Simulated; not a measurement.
Take the following structure.

```
Sn O
1.0
     4.75982    0.00000    0.00000
     0.00000    3.20071    0.00000
     0.00000    0.00000   10.52012
Sn O
4 8
Direct
  0.50000 0.50000 0.18235
  0.50000 0.50000 0.63482
  0.00000 0.00000 0.40858
  0.00000 0.00000 0.86105
  0.69414 0.00000 0.09455
  0.69414 0.00000 0.54702
  0.19414 0.50000 0.04391
  0.19414 0.50000 0.49638
  0.80586 0.50000 0.32078
  0.80586 0.50000 0.77326
  0.30586 0.00000 0.27014
  0.30586 0.00000 0.72262
```

What crystal do these data define?

The formula is SnO2. The structure has Pm (No. 6) symmetry and a primitive monoclinic lattice. Content of the cell: 4 Sn, 8 O (Z = 4). By contacts within bonding range, the coordination numbers are Sn 3 to 6 (mean 5.2) and O 1 to 3 (mean 2.6). The contacts within bonding distance build SnO2 layers parallel to (001).

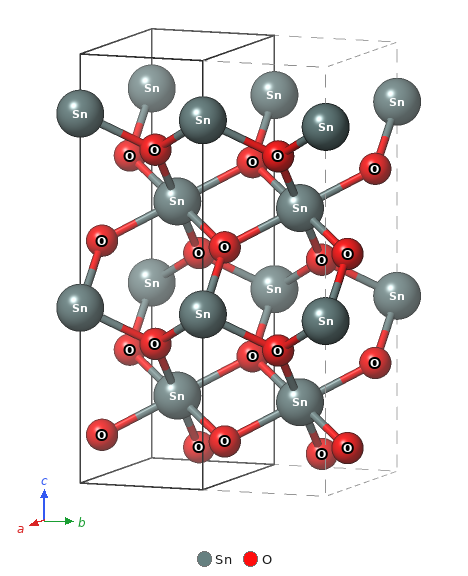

Ball-and-stick representation of a periodic structure, projected slightly off an axis. The conventional unit cell (solid box) is repeated to 1×2×1 cells.

The structure comes from a structure listed in the Materials Project. The crystal was then opened or pressed together across a cut. It went into a calculation with the program.

At this level of theory the run's own cell isn't at rest (forces up to 4.3 eV/Å), so its distances can differ from those at equilibrium, the more so the softer the solid.

Time and hardware: the r2SCAN single point behind this (12 atoms in its input) took 32 s of wall time on 2 threads of Intel Xeon 6975P-C (Granite Rapids), with a peak memory of 0.95 GiB. Launch command: `dft run input.yaml --threads 2 --pin off --max-ram 5120MiB --backend cpu --events-out ev --progress --plain --runs-dir out`. The host was shared, and the program was a development build.
